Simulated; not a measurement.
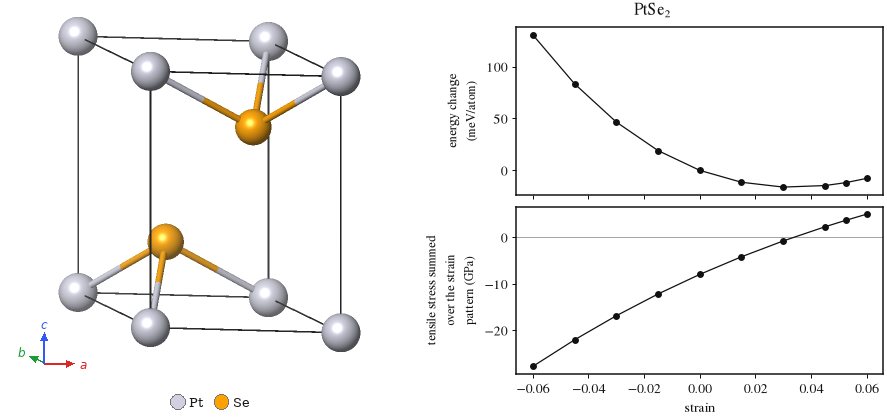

The plot gives the computed energy change and tensile stress summed over the strain pattern against strain for PtSe₂, space group P-3m1 (No. 164). The cell is drawn beside the plot.

Cell as given: a = 3.724 Å, b = 3.724 Å, c = 5.062 Å, α = 90.00°, β = 90.00°, γ = 120.00°; 3 atoms.

Calculation: homogeneous strain of a crystal along one Voigt pattern with engineering shear, fractional coordinates fixed, by plane-wave density functional theory with PAW datasets, free energies less that of the undisturbed cell; scalar-relativistic. Level: PBE, no spin polarisation.

- wave cutoff: 420 eV
- k mesh: 12×12×10
- occupations: Gaussian
- smearing width: 0.15 eV
- k shift: (0, 0, 0) (mesh steps)
- start: as given
- strain pattern: (0, 1, 0, 0, 0, 0) (xx yy zz yz xz xy with engineering shear)

The numbers behind the figure:

```
 strain  energy change (meV/atom)  tensile stress summed over the strain pattern (GPa)
-0.0600                       131                                                -27.8
-0.0450                        83                                                -22.0
-0.0300                        47                                                -16.9
-0.0150                        19                                                -12.2
 0.0000                         0                                                 -8.0
 0.0150                       -11                                                 -4.2
 0.0300                       -16                                                 -0.8
 0.0450                       -15                                                  2.3
 0.0525                       -12                                                  3.7
 0.0600                        -8                                                  5.0
```

Note: reference crystal is not relaxed.

Cost: 10 of the runs behind this (PBE single point; inputs of 3 atoms) took 5.3 to 14 s of wall time each (median 9.7 s), on one thread of AMD EPYC 9R45 (Zen 5). Launch command: `dft run input.yaml --threads 1 --pin off --max-ram 2560MiB --backend cpu --events-out ev --progress --plain --runs-dir out`. The hosts were shared, so the times are rough. The program was a development build.
